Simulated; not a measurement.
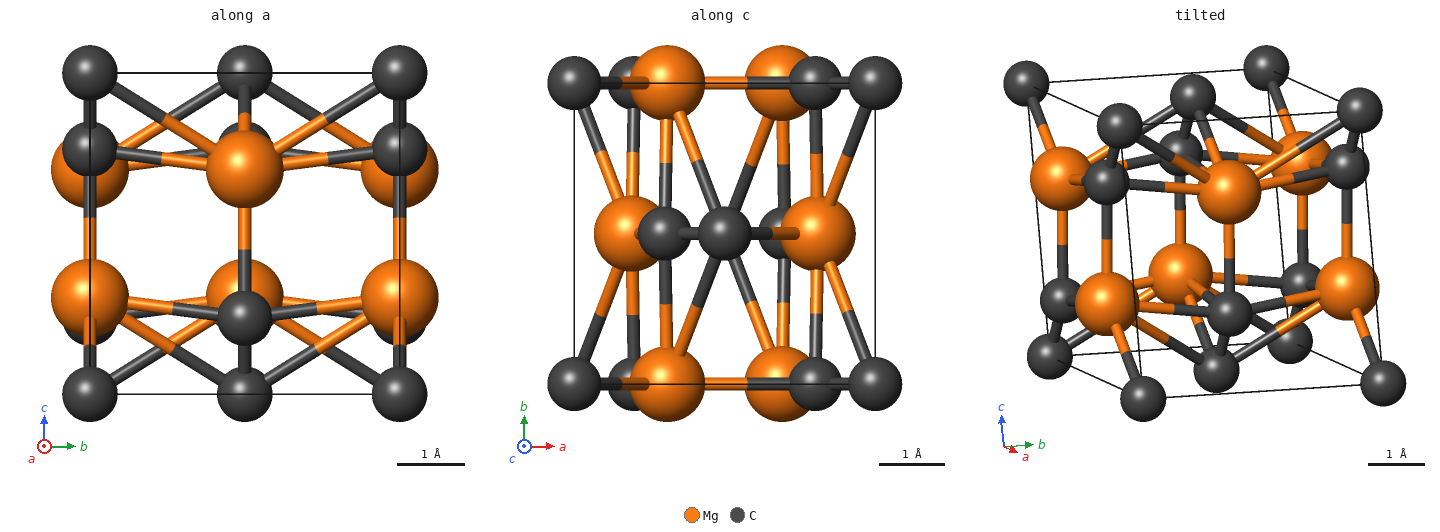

Shown here is a ball-and-stick view of the crystal, taken along the a axis, along the c axis and slightly off an axis. The lines enclose the conventional unit cell; boundary atoms appear with their images.

Cell parameters: a = 4.80 Å, b = 4.65 Å, c = 4.98 Å, α = 90.00°, β = 104.03°, γ = 90.00°.

A stick is drawn for C–C up to 1.76 Å, C–Mg up to 2.81 Å (cut-off distances).

Question: What is the formula unit?

Answer: Mg₂C₃. The cell holds 4 Mg, 6 C, counting shared atoms by their share.

Question: State the lattice type.

Answer: Base-centred monoclinic.

Question: Determine the space group.

Answer: C2/m (No. 12), with Mg on 4i, C on 4i and C on 2a.

Origin of the cell: a structure as deposited in the Crystallography Open Database. Earlier steps of the study, as a rule a relaxation of our own, may have changed the cell and positions, so they can lie some per cent off the listed ones. A calculation with the program used it as input.

Timing: the run behind this (5 atoms in its input) needed 5.2 min of wall time on one thread of Arm Neoverse N1, with a peak memory of 1.7 GiB. The host was shared with other jobs. The program was a development build.
